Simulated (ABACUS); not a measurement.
# Geometry relaxation of CdS (part 1 of 3)

The run: geometry relaxation of CdS (F-43m, 2 atoms in the cell). Method and program: Kohn-Sham DFT of a periodic cell, r2SCAN, SG15 ONCV 1.2 PBE, no spin polarisation (ABACUS 3.10.1).

The structure derives from an entry of the Crystallography Open Database.

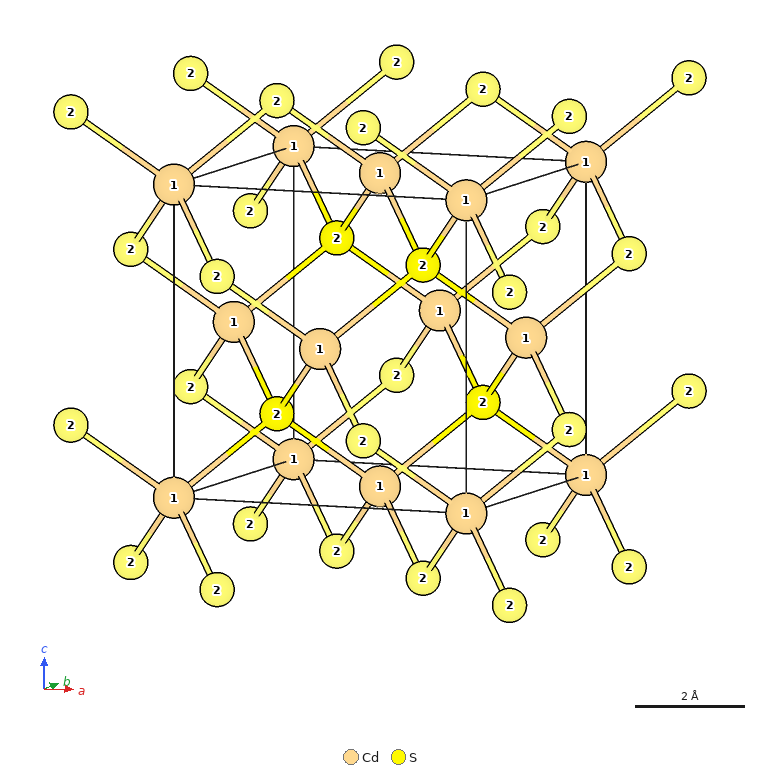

*The starting structure (ball-and-stick view of the cell 4 times as large as that of the calculation, set on its symmetry axes, seen slightly off an axis; neighbours outside the cell are drawn fainter; atoms are numbered from 1 in the order of the input).*

Near neighbours in the crystal (not all of them lie inside the picture): Cd has 4 S at 2.53 Å; S has 4 Cd at 2.53 Å.

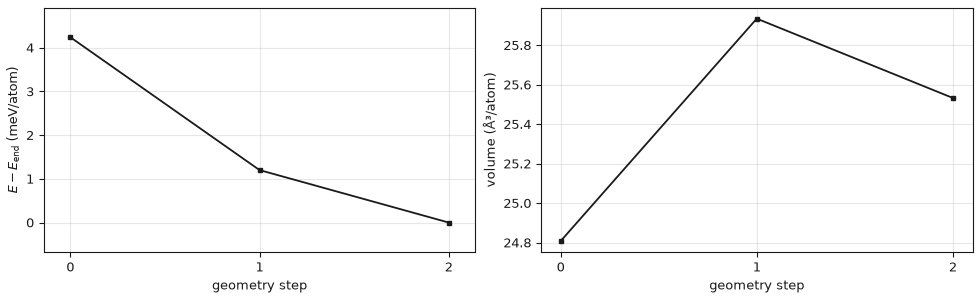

*Progress of the relaxation, step by step (steps are counted from 0).*

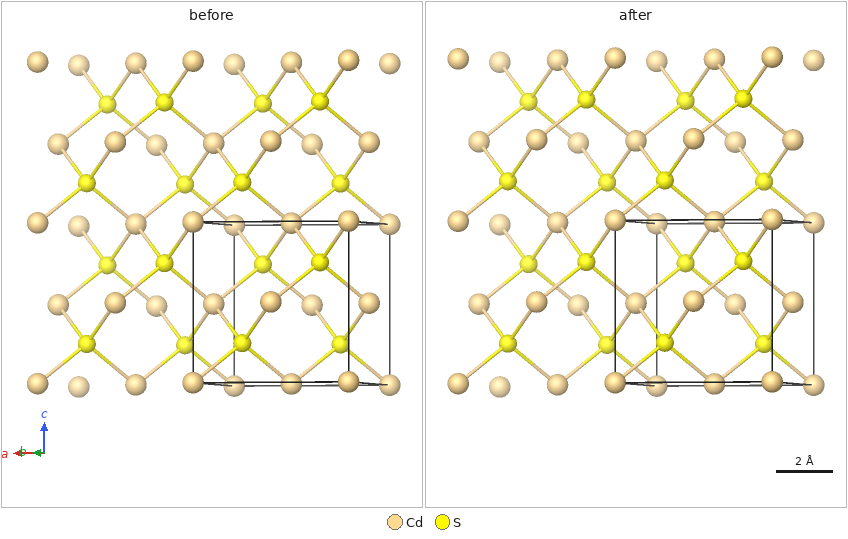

*Before (left) and after (right) the relaxation, at one scale (ball-and-stick view of the cell 4 times as large as that of the calculation, set on its symmetry axes, repeated 2 × 1 × 2, seen at an oblique angle).*

No atom moves by more than 0.005 Å relative to the cell. Cell: a = b = c 5.833 → 5.889 Å (+1.0 %). Volume +2.9 %. Distances before and after: Cd1–S2 2.526 → 2.550 Å. The space group stays F-43m (No. 216). After 2 geometry steps the energy has fallen by 4.2 meV per atom. All forces vanish by symmetry, so only the cell relaxes. Pressure: 1.93 GPa at the start and 0.00 GPa at the end. (Atoms are counted from 1 in the order of the input.)

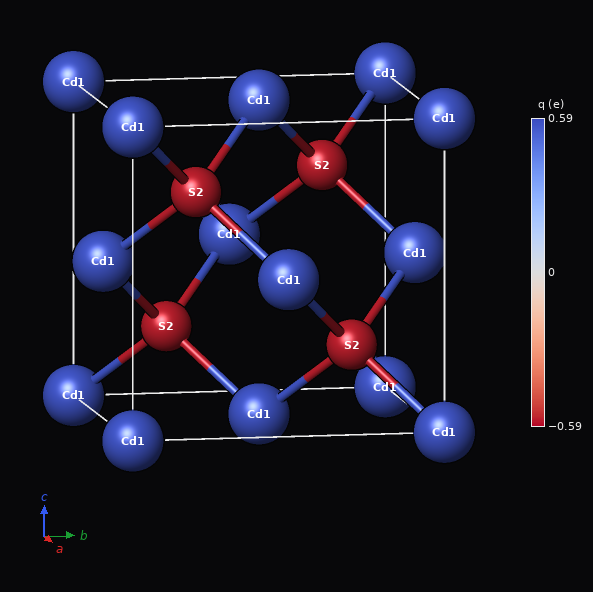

*Mulliken charges, as the colour of each atom (ball-and-stick view of the cell 4 times as large as that of the calculation, set on its symmetry axes, seen slightly off an axis; atoms are numbered from 1 in the order of the input).*

By element: Cd +0.56 and S −0.56 e.

The input that produced these results follows, with the program's output.

**Input file**
```
INPUT_PARAMETERS
suffix              CdS
calculation         cell-relax
basis_type          lcao
pseudo_dir          ./
orbital_dir         ./
symmetry            1
dft_functional      MGGA_X_R2SCAN+MGGA_C_R2SCAN
ecutwfc             103
pseudo_rcut         10
nspin               1
nbands              17
ks_solver           genelpa
smearing_method     fd
smearing_sigma      0.00367493
scf_thr             1e-07
scf_nmax            100
mixing_type         broyden
mixing_beta         0.7
cal_force           1
cal_stress          1
mixing_tau          1
out_mul             1
relax_nmax          60
force_thr_ev        0.02
relax_method        cg
out_stru            1
stress_thr          0.2
```

**File STRU**
```
ATOMIC_SPECIES
Cd 112.4140 Cd_ONCV_PBE-1.2.upf
S 32.0600 S_ONCV_PBE-1.2.upf

NUMERICAL_ORBITAL
Cd_confined-atom_7au_3s2p2d1f.orb
S_confined-atom_7au_2s2p1d.orb

LATTICE_CONSTANT
7.7942771716

LATTICE_VECTORS
0.0000000000 0.7071067812 0.7071067812
0.7071067812 0.0000000000 0.7071067812
0.7071067812 0.7071067812 0.0000000000

ATOMIC_POSITIONS
Cartesian

Cd
0.0
1
0.0000000000 0.0000000000 0.0000000000 1 1 1

S
0.0
1
1.0606601718 1.0606601718 1.0606601718 1 1 1
```

**File KPT**
```
K_POINTS
0
Gamma
6 6 6 0 0 0
```

Launched with:
```bash
OMP_NUM_THREADS=1 mpirun -np 4 abacus > log
```

**What the program printed**
```
ABACUS v3.10.1

               Atomic-orbital Based Ab-initio Computation at UStc

 ------------------------------------------------------------------------------------

 READING GENERAL INFORMATION
                           global_out_dir = OUT.CdS/
                           global_in_card = INPUT
                               pseudo_dir = ./
                              orbital_dir = ./
                                    DSIZE = 4
                                    GSIZE = 1

 READING UNITCELL INFORMATION
                                    ntype = 2
                  lattice constant (Bohr) = 7.79428
              lattice constant (Angstrom) = 4.12455

 READING ATOM TYPE 1
                               atom label = Cd
                      L=0, number of zeta = 3
                      L=1, number of zeta = 2
                      L=2, number of zeta = 2
                      L=3, number of zeta = 1
             number of atom for this type = 1

 READING ATOM TYPE 2
                               atom label = S
                      L=0, number of zeta = 2
                      L=1, number of zeta = 2
                      L=2, number of zeta = 1
             number of atom for this type = 1

                        TOTAL ATOM NUMBER = 2
CARTESIAN COORDINATES ( UNIT =       7.794277171600 Bohr ).
    atom                   x                   y                   z     mag                  vx                  vy                  vz
tauc_Cd1            0.0000000000        0.0000000000        0.0000000000  0.0000        0.0000000000        0.0000000000        0.0000000000
tauc_S1            1.0606601718        1.0606601718        1.0606601718  0.0000        0.0000000000        0.0000000000        0.0000000000

                          Volume (Bohr^3) = 334.821
                             Volume (A^3) = 49.6153

 Lattice vectors: (Cartesian coordinate: in unit of a_0)
                   +0           +0.707107           +0.707107
            +0.707107                  +0           +0.707107
            +0.707107           +0.707107                  +0
 Reciprocal vectors: (Cartesian coordinate: in unit of 2 pi/a_0)
            -0.707107           +0.707107           +0.707107
            +0.707107           -0.707107           +0.707107
            +0.707107           +0.707107           -0.707107
 The esolver type has been set to : ksdft_lcao

                PAO radial cut off (Bohr) = 10

 Read in pseudopotential file is Cd_ONCV_PBE-1.2.upf
                     pseudopotential type = NC
          exchange-correlation functional = PBE
                 nonlocal core correction = 0
                        valence electrons = 20
                                     lmax = 2
                           number of zeta = 0
                     number of projectors = 6
                           L of projector = 0
                           L of projector = 0
                           L of projector = 1
                           L of projector = 1
                           L of projector = 2
                           L of projector = 2
 XC functional updated to : MGGA_X_R2SCAN+MGGA_C_R2SCAN
          exchange-correlation functional = MGGA_X_R2SCAN+MGGA_C_R2SCAN
                PAO radial cut off (Bohr) = 10

 Read in pseudopotential file is S_ONCV_PBE-1.2.upf
                     pseudopotential type = NC
          exchange-correlation functional = PBE
                 nonlocal core correction = 0
                        valence electrons = 6
                                     lmax = 1
                           number of zeta = 0
                     number of projectors = 4
                           L of projector = 0
                           L of projector = 0
                           L of projector = 1
                           L of projector = 1
 XC functional updated to : MGGA_X_R2SCAN+MGGA_C_R2SCAN
          exchange-correlation functional = MGGA_X_R2SCAN+MGGA_C_R2SCAN
     initial pseudo atomic orbital number = 0

 SETUP THE ELECTRONS NUMBER
            electron number of element Cd = 20
      total electron number of element Cd = 20
             electron number of element S = 6
       total electron number of element S = 6
            AUTOSET number of electrons:  = 26
                           occupied bands = 13
                                   NLOCAL = 39
                                   NBANDS = 17
                                   NBANDS = 17
                                   NLOCAL = 39

%%%%%%%%%%%%%%%%%%%%%%%%%%%%%%%%%%%%%%%%%%%%%%%%%%%%%%%%%%%%%%%%%%%%%%%%%%%%%%%%%%%%%%%%%%%%%%%%%%%%%%%%%%
 Warning: the number of valence electrons in pseudopotential > 12 for Cd: [Kr] 4d10 5s2
 Pseudopotentials with additional electrons can yield (more) accurate outcomes, but may be less efficient.
 If you're confident that your chosen pseudopotential is appropriate, you can safely ignore this warning.
%%%%%%%%%%%%%%%%%%%%%%%%%%%%%%%%%%%%%%%%%%%%%%%%%%%%%%%%%%%%%%%%%%%%%%%%%%%%%%%%%%%%%%%%%%%%%%%%%%%%%%%%%%

 SETUP THE PLANE WAVE BASIS
 energy cutoff for charge/potential (unit:Ry) = 412
            fft grid for charge/potential = [ 54, 54, 54 ]
                        fft grid division = [ 2, 2, 2 ]
        big fft grid for charge/potential = [ 27, 27, 27 ]
                                     nbxx = 5103
                                     nrxx = 40824

 SETUP PLANE WAVES FOR CHARGE/POTENTIAL
                    number of plane waves = 47327
                         number of sticks = 1735

 PARALLEL PW FOR CHARGE/POTENTIAL
     PROC   COLUMNS(POT)             PW
        1            434          11832
        2            433          11832
        3            434          11832
        4            434          11831
 --------------- sum -------------------
        4           1735          47327
                            number of |g| = 421
                                  max |g| = 633.5
                                  min |g| = 1.5

----------- Double Check Mixing Parameters Begin ------------
mixing_type: broyden
mixing_beta: 0.7
mixing_gg0: 1
mixing_gg0_min: 0.1
mixing_ndim: 8
----------- Double Check Mixing Parameters End ------------

 LATTICE VECTORS: (CARTESIAN COORDINATE: IN UNIT OF A0)
                   +0           +0.707107           +0.707107
            +0.707107                  +0           +0.707107
            +0.707107           +0.707107                  +0
                       right hand lattice = 1
                                   NORM_A = 1
                                   NORM_B = 1
                                   NORM_C = 1
                           ALPHA (DEGREE) = 60
                           BETA  (DEGREE) = 60
                           GAMMA (DEGREE) = 60

 The lattice vectors have been changed (STRU_SIMPLE.cif)

(for optimal symmetric configuration:)
                             BRAVAIS TYPE = 3
                     BRAVAIS LATTICE NAME = 03. Cubic F (face-centered)
                                    ibrav = 3
                                    IBRAV = 3
                                  BRAVAIS = FACE CENTERED CUBIC
                       LATTICE CONSTANT A = 1.41421
Original cell was already a primitive cell.
                        ROTATION MATRICES = 48
              PURE POINT GROUP OPERATIONS = 24
                   SPACE GROUP OPERATIONS = 24
                                       C2 = 3
                                       C3 = 8
                                       C4 = 0
                                       C6 = 0
                                       S1 = 6
                                       S3 = 0
                                       S4 = 6
                                       S6 = 0
                              POINT GROUP = T_d
                                       C2 = 3
                                       C3 = 8
                                       C4 = 0
                                       C6 = 0
                                       S1 = 6
                                       S3 = 0
                                       S4 = 6
                                       S6 = 0
               POINT GROUP IN SPACE GROUP = T_d
```
